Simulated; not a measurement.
System: ScAs.

The calculation's input:

```
crystal:
  lattice:
    - [0.0, 2.7052595844, 2.7052595844]
    - [2.7052595844, 0.0, 2.7052595844]
    - [2.7052595844, 2.7052595844, 0.0]
  atoms:
    - { symbol: Sc, position: [0.0, 0.0, 0.0] }
    - { symbol: As, position: [0.5, 0.5, 0.5] }
basis:
  ecutwfc: 420
kpoints:
  mp_grid: { grid: [14, 14, 14] }
hamiltonian:
  xc: pbesol
scf:
  occupations: { method: fermi_dirac, width: 0.15 }
output:
  forces: true
  stress: true
  eigenvalues: true
  write_density: true
  write_potential: true
  elf: true
  volumetric_format: npy
relax:
  adjacent_minimum: "off"
  f_tol: 0.001
  max_steps: 60
  cell: { stress_tol: 0.01 }
```

Launched as:

```sh
dft run input.yaml --threads 1 --pin off --max-ram 2560MiB --backend cpu --events-out ev --progress --plain --runs-dir out
```

Below, planes, directions and counts refer to the conventional cell (a = 5.41 Å, b = 5.41 Å, c = 5.41 Å, α = 90.00°, β = 90.00°, γ = 90.00°).

The fields are those of the relaxed geometry.

Space group Fm-3m.

Method: DFT PBEsol, scalar-relativistic, plane waves, PAW.

**What will maps of the valence pseudo-density and electron localisation function show?**

Sc–As (2.71 Å): ρ is about 0.29 e/Å³ halfway; the ELF is about 0.45 at the midpoint.

**Does the calculation make it a metal, or give it a gap?**

It has no gap at the Fermi level at this level of theory.

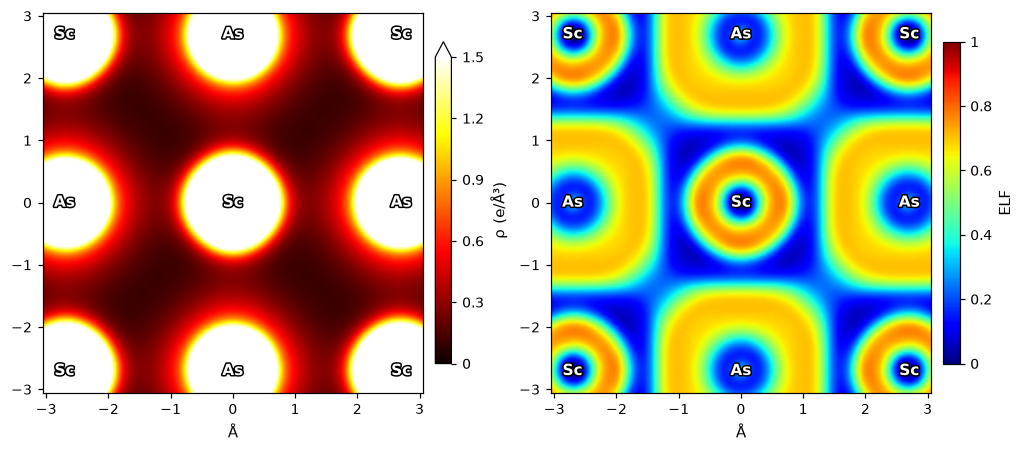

Computed valence pseudo-density and electron localisation function on the (100) plane of the conventional cell, in this order. 

In a PAW calculation such maps are meaningful between the atoms, not at the nuclei.

Cost: a run of the PBEsol cell relaxation behind this (2 atoms in its input) took 6.8 s of wall time on one thread of Intel Xeon 6975P-C (Granite Rapids). The host was shared, so the time is rough. The program was a development build.
